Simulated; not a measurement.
# Single-point calculation of CdWO4

- system: CdWO4 (12 atoms in the cell)
- method: DFT, r2SCAN, plane waves, PAW, no spin polarisation

The structure derives from an entry of the Crystallography Open Database. The geometry comes from this level: r2SCAN.

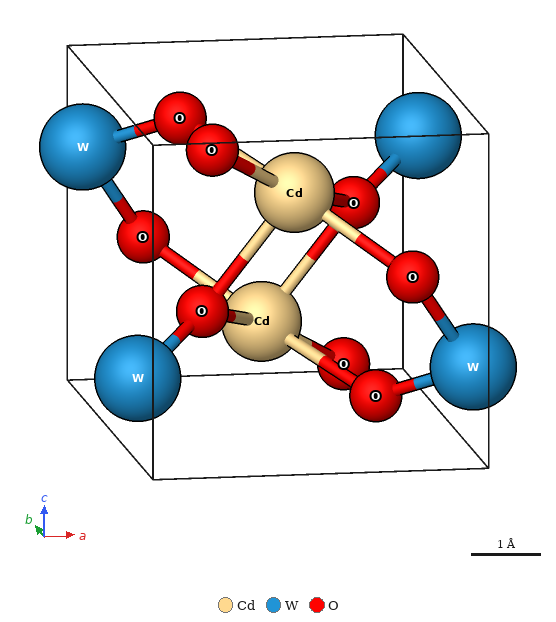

The structure as given in the input (ball-and-stick view of the cell of the calculation, seen slightly off an axis).

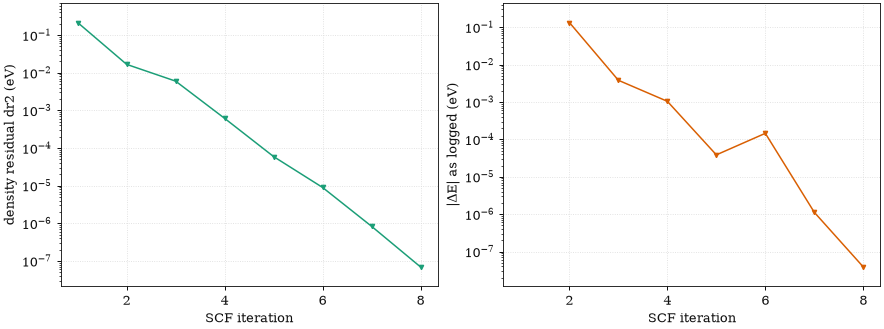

Convergence of the self-consistent field: density residual dr2 and size of the energy change against the SCF iteration. The residual falls at every step.

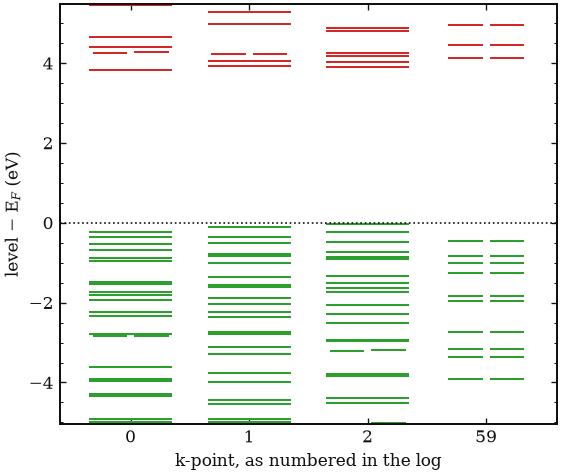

Kohn–Sham levels near the Fermi level (dotted) at the few k-points that the log prints; levels within 0.02 eV of each other stand side by side. Among these points the highest filled and lowest empty levels are 3.86 eV apart; the gap on the full mesh, 3.45 eV, has an edge at a point that isn't printed.

The input and output of the run follow.

Input file
```yaml
crystal:
  lattice:
    - [5.0352802678, 0.0, 0.0114261628]
    - [0.0, 5.895780921, 0.0]
    - [-0.1193031359, 0.0, 5.0675113807]
  atoms:
    - { symbol: Cd, position: [0.5, 0.6925571431, 0.25] }
    - { symbol: Cd, position: [0.5, 0.3074428569, 0.75] }
    - { symbol: W, position: [0.0, 0.1781653395, 0.25] }
    - { symbol: W, position: [0.0, 0.8218346605, 0.75] }
    - { symbol: O, position: [0.2015771675, 0.0959077742, 0.9498600778] }
    - { symbol: O, position: [0.7984228325, 0.0959077742, 0.5501399222] }
    - { symbol: O, position: [0.7984228325, 0.9040922258, 0.0501399222] }
    - { symbol: O, position: [0.2015771675, 0.9040922258, 0.4498600778] }
    - { symbol: O, position: [0.2417479534, 0.3695858766, 0.3849212584] }
    - { symbol: O, position: [0.7582520466, 0.3695858766, 0.1150787416] }
    - { symbol: O, position: [0.7582520466, 0.6304141234, 0.6150787416] }
    - { symbol: O, position: [0.2417479534, 0.6304141234, 0.8849212584] }
kpoints:
  mp_grid: { grid: [6, 4, 6] }
  band_path:
    path:
      - [0.0, 0.0, 0.0]
      - [0.0, 0.5, 0.0]
      - [0.0, 0.5, 0.5]
      - [0.0, 0.0, 0.5]
      - [-0.5, 0.0, 0.5]
      - [-0.5, 0.5, 0.5]
      - [-0.5, 0.5, 0.0]
      - [-0.5, 0.0, 0.0]
      - [0.182292, -0.5, 0.432292]
      - [-0.083333, -0.5, 0.203125]
    npoints: 1
hamiltonian:
  xc: r2scan
scf:
  occupations: { method: fixed }
  n_extra_bands: 7
output:
  forces: true
  stress: true
  eigenvalues: true
```

Launched with:
```bash
dft run input.yaml --threads 8 --pin off --max-ram 20275MiB --backend cpu --events-out ev --progress --plain --runs-dir out
```

The program's output
```
scf.n_extra_bands = 7 over 58 filled bands (N_el = 116.0): the run solves 65 bands
Engine: dft, aarch64-unknown-linux-gnu
Pseudopotentials: kind: paw
Pseudopotential: Cd, paw, valence charge 20, recommended cutoff 500 eV (meta_gga), Cd.paw
Pseudopotential: W, paw, valence charge 14, recommended cutoff 500 eV (meta_gga), W.paw
Pseudopotential: O, paw, valence charge 6, recommended cutoff 500 eV (meta_gga), O.paw
Functional definition: r2SCAN
  parameter k0 = 0.174
  parameter k1 = 0.065
  parameter a1 = 4.9479
  exchange = r2scan_x(k0 = k0, k1 = k1, a1 = a1)
  correlation = r2scan_c
Crystal: 12 atoms, lattice volume = 150.447 Å³
Basis set: ecut = 500 eV, 3813 PW (Γ), exchange–correlation on 160×180×160 points (64 copies of the dense FFT grid, shifted against one another)
Bands: 65, of which v1, the nominal top of the filled ones, is band 58 counted from 1 (57 counted from 0)
Symmetry: 4 space group operations
Space group: P2/c (ITA 13), of the structure as read, at distance tolerance 5.3e-5 Å
k-points: 60 of 144
Non-local potential: Cd, projectors of the file, l = 0: 3, l = 1: 2, l = 2: 2, l = 3: 1
Non-local potential: W, projectors of the file, l = 0: 3, l = 1: 2, l = 2: 2, l = 3: 1
Non-local potential: O, projectors of the file, l = 0: 2, l = 1: 2, l = 2: 1
PAW form: soft (Blöchl's): semilocal exchange-correlation on the pseudo side does not see the compensation charge
PAW frozen core: Cd, regenerated for the run's functional (the file was generated under x = pbe(κ = 0.804, μ = 0.2195149727645171), c = pbe(β = 0.06672455060314922))
PAW frozen core: W, regenerated for the run's functional (the file was generated under x = pbe(κ = 0.804, μ = 0.2195149727645171), c = pbe(β = 0.06672455060314922))
PAW frozen core: O, regenerated for the run's functional (the file was generated under x = pbe(κ = 0.804, μ = 0.2195149727645171), c = pbe(β = 0.06672455060314922))
PAW one-centre angular grid: Cd, 590 points (default); XC on 160 Gauss nodes
PAW one-centre angular grid: W, 590 points (default); XC on 160 Gauss nodes
PAW one-centre angular grid: O, 302 points (default); XC on 160 Gauss nodes
Initial density: superposition of atomic densities (neutral atoms: chi_scale 0, normalization atom), corrected by the library's trained network
Initial wavefunctions: pseudopotential atomic-orbital guess
Functional: x = r2scan, c = r2scan; τ floored in thin density (d = 2e-4 eV/Å³)
SCF iter   1: F=—  HF=-41883.611970 eV  |F-HF|=—  |Δ(HF+E_count)|=         —  Δρ=1.11e-2  dr2=2.16e-1  dr2_τ=7.60e-1  ethr=1.77e-3  ⟨swp⟩=5.0  Hψ=13327  notcnv=0  defer=278
preconditioner: auto → Resta (q_TF=auto, 2.613 Å⁻¹)  ε∞=7.1  [insulator: Δε(μ)=3.615 eV  Ē_g=11.222 eV  n_scr=40 (ndim 8)  ℏωp=27.7 eV  f_vac=0.059  ε∞_Penn≈7.1]
SCF iter   2: F=—  HF=-41883.744748 eV  |F-HF|=—  |Δ(HF+E_count)|=   1.33e-1  Δρ=5.79e-3  dr2=1.67e-2  dr2_τ=1.38e-2  ethr=1.86e-4  ⟨swp⟩=2.1  Hψ=7342  notcnv=0  defer=289
SCF iter   3: F=—  HF=-41883.748549 eV  |F-HF|=—  |Δ(HF+E_count)|=   3.80e-3  Δρ=2.86e-3  dr2=5.99e-3  dr2_τ=8.64e-4  ethr=1.44e-5  ⟨swp⟩=3.0  Hψ=6388  notcnv=0  defer=300
SCF iter   4: F=—  HF=-41883.749586 eV  |F-HF|=—  |Δ(HF+E_count)|=   1.04e-3  Δρ=6.72e-4  dr2=6.15e-4  dr2_τ=1.09e-4  ethr=5.16e-6  ⟨swp⟩=2.1  Hψ=5479  notcnv=0  defer=300
SCF iter   5: F=—  HF=-41883.749547 eV  |F-HF|=—  |Δ(HF+E_count)|=   3.85e-5  Δρ=2.07e-4  dr2=5.94e-5  dr2_τ=1.00e-5  ethr=5.30e-7  ⟨swp⟩=2.0  Hψ=6322  notcnv=0  defer=208
SCF iter   6: F=—  HF=-41883.749402 eV  |F-HF|=—  |Δ(HF+E_count)|=   1.45e-4  Δρ=6.54e-5  dr2=8.98e-6  dr2_τ=5.46e-7  ethr=5.12e-8  ⟨swp⟩=2.0  Hψ=5257  notcnv=0  defer=72
SCF iter   7: F=—  HF=-41883.749403 eV  |F-HF|=—  |Δ(HF+E_count)|=   1.12e-6  Δρ=2.18e-5  dr2=8.35e-7  dr2_τ=7.49e-8  ethr=7.74e-9  ⟨swp⟩=2.0  Hψ=6263  notcnv=0  defer=72
SCF iter   8: F=-41883.749403 eV  HF=-41883.749403 eV  |F-HF|=4.28e-9  |Δ(HF+E_count)|=   3.88e-8  Δρ=5.93e-6  dr2=6.94e-8  dr2_τ=4.75e-9  ethr=8.62e-11  ⟨swp⟩=10.2  Hψ=19457  notcnv=0
SCF 1 converged in 8 iterations: F = -41883.749403 eV  dr2 = 6.94e-8
  greatest PAW one-centre occupation: 1.002 electrons in one spin orbital (limit 2), on the Cd atom at site 1 (counted from 0), in its partial waves of l = 1
NSCF: frozen V_eff on 10 k-points
SCF converged after 8 iterations
Free energy (F): -41883.749403 eV
Harris-Foulkes:  -41883.749403 eV  (|F-HF|=4.28e-9)
Internal energy: -41883.749403 eV  (E = F + TS)
E sigma→0 (E₀):  -41883.749403 eV
Fermi energy:    8.715755 eV
--- Per-component energies (eV) ---
  E_band       = -1460.433787
  E_kinetic    = 3314.348044
  E_local      = -11343.447061  (includes V_loc(G=0)·N_el)
  E_nonlocal   = 451.628734
  E_hartree    = 4769.727660
  E_xc         = -1416.666673
  E_vxc        = -1847.920502  (∫ρ·V_xc dr)
  E_paw        = -26681.305764  (= ΣΔE_a)
  E_vpaw       = -1689.243995  (= ΣTr[D̂ρ^β])
  E_aug_tail   = 0.008019  (compensation charges beyond the density's cutoff)
  E_vtau       = 114.715378  (kinetic-family band-sum trace: ∫τ·v_τ [+ j·A + Jᵃ·Aᵃ] dr)
  E_ewald      = -10975.481395
  E_core_change = -2.560966  (= ΣΔE_core)
  E_smearing   = -0.000000  (= −TS)
  E_closure    = -0.000000  (closes the sum)
  Σ components = -41883.749403   (vs F -41883.749403, Δ=0.00e0)
--- Forces (eV/Å), atoms counted from 1 ---
  atom   1  Cd     0.00000000     0.00080103    -0.00000000
  atom   2  Cd     0.00000000    -0.00080103     0.00000000
  atom   3  W      0.00000000     0.00316164    -0.00000000
  atom   4  W      0.00000000    -0.00316164     0.00000000
  atom   5  O      0.00158899    -0.00008421    -0.00206842
  atom   6  O     -0.00158899    -0.00008421     0.00206842
  atom   7  O     -0.00158899     0.00008421     0.00206842
  atom   8  O      0.00158899     0.00008421    -0.00206842
  atom   9  O      0.00114053     0.00023074     0.00109932
  atom  10  O     -0.00114053     0.00023074    -0.00109932
  atom  11  O     -0.00114053    -0.00023074    -0.00109932
  atom  12  O      0.00114053    -0.00023074     0.00109932
  max |Σ_I F_I| component: 8.67e-19 eV/Å
--- Stress (GPa, compression-positive) ---
        0.016345       0.000000      -0.006368
        0.000000       0.021942      -0.000000
       -0.006366      -0.000000       0.019147
  P = ⅓ Tr σ = 0.0191 GPa (0.191 kbar)
--- Band table (eV; the first three rows and the last of 60) ---
  k-point 0: bands = ["-93.6600", "-93.6598", "-67.2563", "-67.2500", "-53.8754", "-53.8729", "-53.8642", "-53.8613", "-53.8330", "-53.8328", "-30.9665", "-30.9355", "-30.9352", "-30.8537", "-30.8483", "-30.7801", "-10.3158", "-9.2428", "-9.0262", "-9.0184", "-9.0109", "-8.8190", "-8.5968", "-8.4081", "1.9367", "2.1401", "2.1459", "2.3326", "2.3781", "2.3789", "2.4058", "2.6717", "2.7199", "2.9168", "3.3528", "3.7245", "3.8124", "4.3859", "4.4183", "4.7525", "4.7945", "5.1099", "5.8846", "5.8891", "5.9291", "6.3715", "6.4925", "6.7828", "6.9175", "6.9883", "7.1823", "7.2369", "7.7478", "7.8438", "8.0287", "8.1717", "8.3522", "8.4768", "12.5440", "12.9686", "12.9820", "13.1259", "13.3761", "14.1783", "14.2389"]
  k-point 1: bands = ["-93.6600", "-93.6598", "-67.2559", "-67.2504", "-53.8752", "-53.8731", "-53.8639", "-53.8615", "-53.8330", "-53.8329", "-30.9662", "-30.9434", "-30.9272", "-30.8709", "-30.8304", "-30.7816", "-10.2357", "-9.2423", "-9.1334", "-9.1247", "-8.9101", "-8.7732", "-8.6060", "-8.4213", "1.9379", "2.1384", "2.2126", "2.3060", "2.3453", "2.4185", "2.4461", "2.6407", "2.7420", "2.8471", "3.4747", "3.7209", "3.8074", "4.1719", "4.2701", "4.7281", "4.9588", "5.4268", "5.5964", "5.9198", "5.9696", "6.3514", "6.4921", "6.6802", "6.8276", "7.0995", "7.1465", "7.3493", "7.6962", "7.8809", "7.9355", "8.2176", "8.3634", "8.6170", "12.6349", "12.7575", "12.9342", "12.9476", "13.6853", "14.0047", "14.4281"]
  k-point 2: bands = ["-93.6600", "-93.6599", "-67.2547", "-67.2516", "-53.8749", "-53.8737", "-53.8633", "-53.8619", "-53.8330", "-53.8329", "-30.9643", "-30.9520", "-30.9171", "-30.8887", "-30.8116", "-30.7867", "-10.0130", "-9.3792", "-9.2429", "-9.2006", "-8.8348", "-8.7828", "-8.5572", "-8.4528", "1.9603", "2.0922", "2.2256", "2.2992", "2.3600", "2.4951", "2.5605", "2.5699", "2.7457", "2.8004", "3.5392", "3.6793", "3.6887", "4.1896", "4.3169", "4.8736", "4.9284", "5.5074", "5.5176", "5.7500", "5.7855", "6.2108", "6.4227", "6.6664", "6.9719", "7.0799", "7.2044", "7.3825", "7.8061", "7.8574", "7.9849", "8.2423", "8.4735", "8.6797", "12.6252", "12.7358", "12.8924", "12.9783", "13.5073", "13.6024", "15.1124"]
  k-point 59: bands = ["-93.6599", "-93.6599", "-67.2532", "-67.2532", "-53.8743", "-53.8743", "-53.8625", "-53.8625", "-53.8330", "-53.8330", "-30.9607", "-30.9607", "-30.9043", "-30.9043", "-30.7957", "-30.7957", "-9.6272", "-9.6272", "-9.2278", "-9.2278", "-8.8572", "-8.8572", "-8.5348", "-8.5348", "2.1384", "2.1384", "2.2934", "2.2934", "2.4191", "2.4191", "2.6131", "2.6131", "2.8499", "2.8499", "3.5110", "3.5110", "3.6251", "3.6251", "4.8119", "4.8119", "5.3582", "5.3582", "5.5522", "5.5522", "5.9728", "5.9728", "6.7485", "6.7485", "6.8913", "6.8913", "7.4510", "7.4510", "7.7022", "7.7022", "7.8825", "7.8825", "8.2713", "8.2713", "12.8470", "12.8470", "13.1561", "13.1561", "13.6681", "13.6681", "15.3039"]
```

Key numbers

```json
{"quantity": "outcome", "value": "converged"}
{"quantity": "space group (tolerance 0.01 Å)", "value": "P2/c (13)"}
{"quantity": "electrons treated", "value": "116"}
{"quantity": "free energy", "value": "−41883.7494 eV"}
{"quantity": "Fermi energy", "value": "8.716 eV"}
{"quantity": "gap on the k-point mesh", "value": "3.45 eV"}
{"quantity": "pressure", "value": "0.02 GPa"}
{"quantity": "largest force (length of the vector)", "value": "0.003 eV/Å"}
{"quantity": "hardware", "value": "8 threads of Arm Neoverse V1, 24 GiB of memory available, shared host"}
{"quantity": "wall time", "value": "13 s (CPU time 97 s)"}
{"quantity": "peak memory", "value": "1.5 GiB"}
```

Remarks

Spin–orbit coupling is left out, which matters for W.
